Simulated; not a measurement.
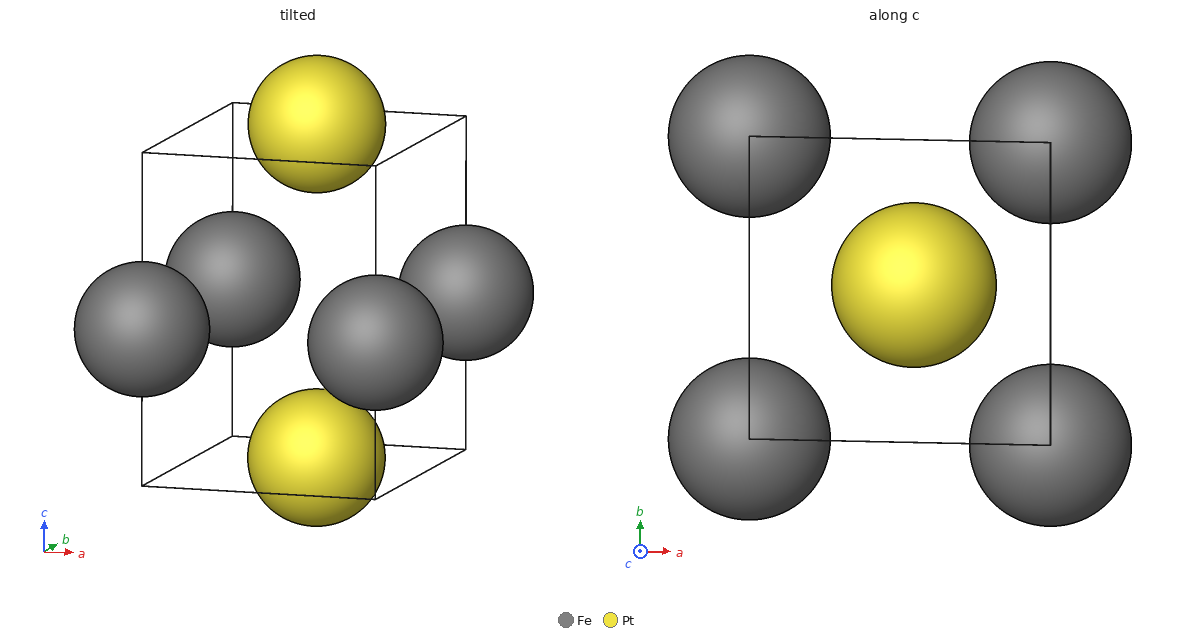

Figure: spheres-only view slightly off an axis and along the c axis. The unit cell is drawn as a box. Cell: a = 2.75 Å, b = 2.76 Å, c = 3.72 Å, α = 89.79°, β = 88.47°, γ = 91.19°.

Its origin is a structure as deposited in the Crystallography Open Database. The cell was then strained or its atoms displaced on purpose. It went into a calculation with the program.

**Describe the crystal.**

The material is FePt. The space group is P1: only translations remain. It is a distorted form of a primitive tetragonal structure, space group P4/mmm (No. 123) within 0.60 Å: CuAu (L1₀) type. Cell content 1 Fe, 1 Pt; Z = 1.

Calculation details: unnamed code, DFT PBE, scalar-relativistic, plane waves, PAW; a basis cut at 420 eV, a 12×12×10 k-point grid, Gaussian smearing of 0.05 eV, collinear spins.

**Which atoms carry magnetic moments in this run, and how do they order?**

The state reached is ferromagnetic. Sizes: Fe 2.9 μB and Pt 0.4 μB; net moment 3.4 μB in the run's cell of 2 atoms.

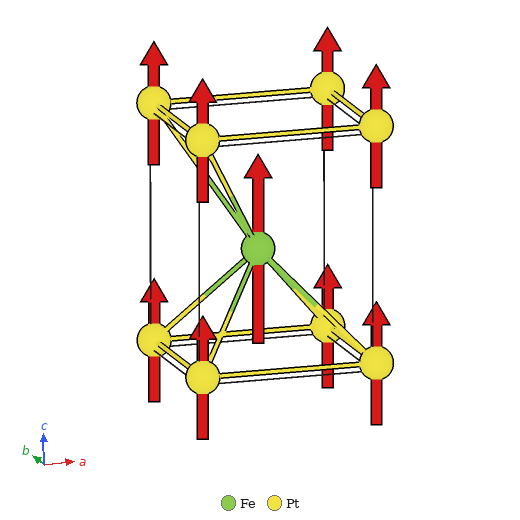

Site moments above 0.25 μB as arrows, small induced ones on non-metal atoms left out (red along the largest or up, blue against, purple across). The run's cell of 2 atoms is drawn, so axes and origin can differ from the first picture.

**What does the calculation say: metal or gapped?**

No gap: in this calculation bands cross the Fermi level.

**Is the structure relaxed at this level of theory?**

No. The largest force is 1.99 eV/Å. The pressure is 4.2 GPa, so the cell would expand. The stress isn't hydrostatic: its largest component is 5.9 GPa in size.

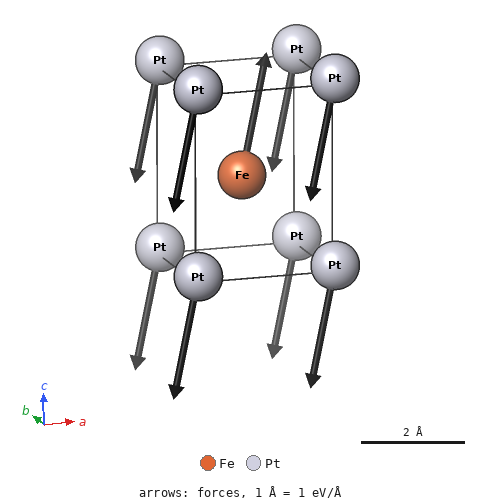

The forces as arrows. The run's cell of 2 atoms is drawn, so axes and origin can differ from the first picture.

Time and hardware: the PBE single point behind this (2 atoms in its input) took 48 s on 4 threads of Arm Neoverse V1, with a peak memory of 1.1 GiB. Launch command: `dft run input.yaml --threads 4 --pin off --max-ram 7168MiB --backend cpu --events-out ev --progress --plain --runs-dir out`. The host was shared with other jobs. The program was a development build.
